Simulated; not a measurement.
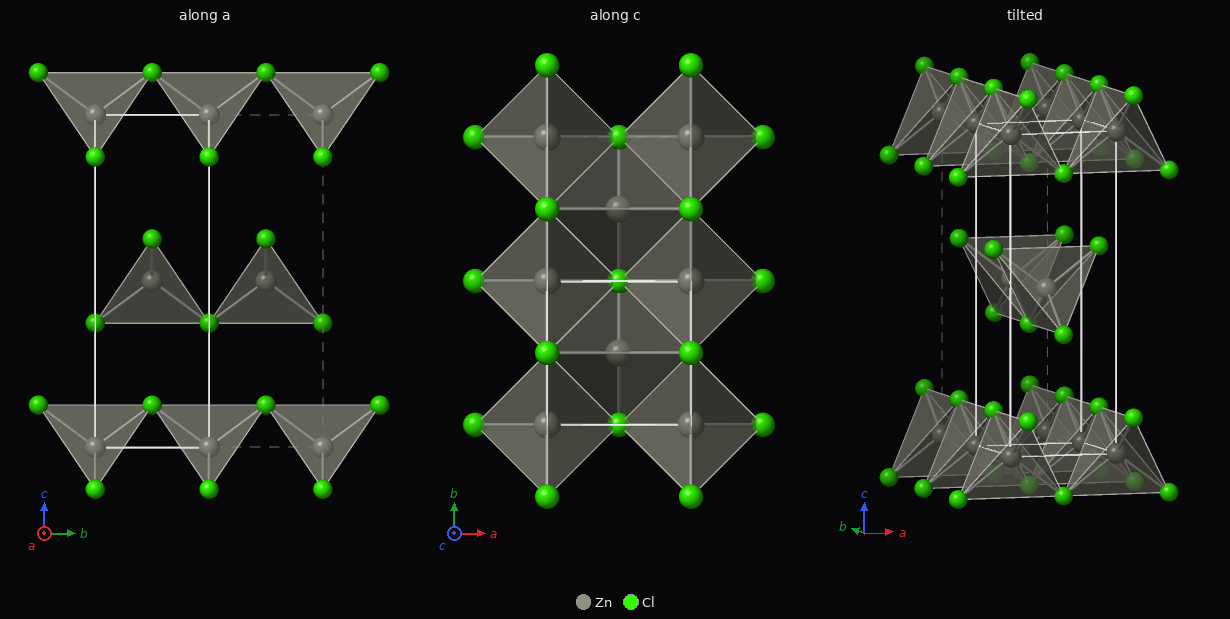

Polyhedral drawing of the structure, looking along the a axis, along the c axis and slightly off an axis. The conventional unit cell (solid box) is repeated to 1×2×1 cells. Some neighbours outside the box are added. Cell: a = 3.680 Å, b = 3.680 Å, c = 10.750 Å, α = 90.00°, β = 90.00°, γ = 90.00°.

Chemical formula ZnCl2. Space group: P4_2/nmc (No. 137). Lattice: primitive tetragonal. The cell comprises 2 formula units: 2 Zn, 4 Cl. The polyhedra are ZnCl4 tetrahedra; they share corners. The Zn atoms are each bonded to four Cl in a tetrahedral arrangement at about 2.3 Å. Each Cl has two Zn in a bent arrangement at about 2.3 Å. The contacts within bonding distance build ZnCl2 layers parallel to (001).

The initial geometry was a structure as deposited in the Crystallography Open Database. Relaxation method: DFT PBE+D3(BJ), scalar-relativistic, plane waves, PAW.

Timing: a run of the PBE+D3(BJ) cell relaxation behind this (6 atoms in its input) needed 19 s (wall time) on 2 threads of Arm Neoverse V1, with a peak memory of 0.43 GiB. The host was shared with other jobs. The program was a development build.
